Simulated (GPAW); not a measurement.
System: cubic perovskite-type BaTaO3, space group Pm-3m, 5 atoms in the cell.

```cif
data_structure
_symmetry_space_group_name_H-M 'P 1'
_symmetry_Int_Tables_number 1
_cell_length_a 4.0482
_cell_length_b 4.0482
_cell_length_c 4.0482
_cell_angle_alpha 90.000
_cell_angle_beta 90.000
_cell_angle_gamma 90.000
_cell_volume 66.34
loop_
_atom_site_label
_atom_site_type_symbol
_atom_site_fract_x
_atom_site_fract_y
_atom_site_fract_z
_atom_site_occupancy
Ta1 Ta 0.50000 0.50000 0.50000 1
Ba1 Ba 0.00000 0.00000 0.00000 1
O1 O 0.50000 0.50000 0.00000 1
O2 O 0.50000 0.00000 0.50000 1
O3 O 0.00000 0.50000 0.50000 1
```

Method: PBEsol, PAW data sets generated in the run's folder for this functional, no spin polarisation, no spin-orbit coupling, 7×7×7 k mesh, 800 eV cutoff, Fermi-Dirac smearing of 0.05 eV (GPAW).

Predict the main features of the band structure. The path is Γ–X–M–Γ–R–X|M–R.

A metal: 3 bands cross the Fermi level along this path. Bands cross the Fermi level on Γ–X, X–M, M–Γ, Γ–R and R–X, and not on M–R. At R the nearest levels lie 4.04 eV below and 2.52 eV above the Fermi level.

An odd number of electrons without spin polarisation forces a metal. Spin-orbit coupling is left out, which matters for Ta. The cell is under a strain of −2 % (hydrostatic). The cell is at 4 GPa in this functional. The cell comes from a database of computed structures, and whether it is the stable form of this composition wasn't checked. Bands are joined in order of energy, so crossings between the computed points show as kinks or gaps.

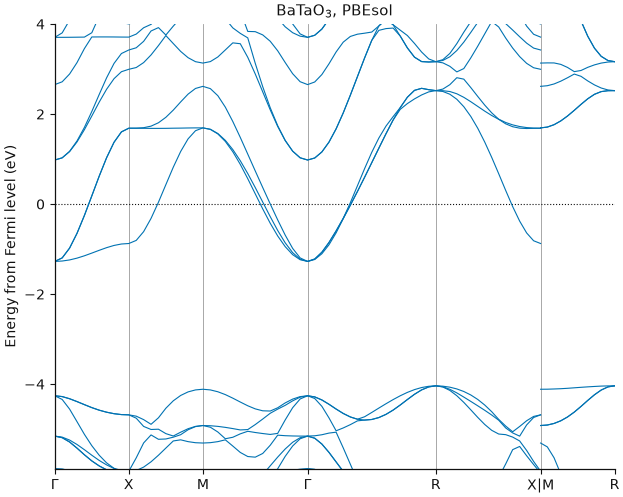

Band structure. Energies are counted from the Fermi level.

Cost: the PBEsol band structure behind this (5 atoms in its input) needed 1.9 min of wall time on one thread of Intel Xeon 6975P-C (Granite Rapids). The host was shared with other jobs.
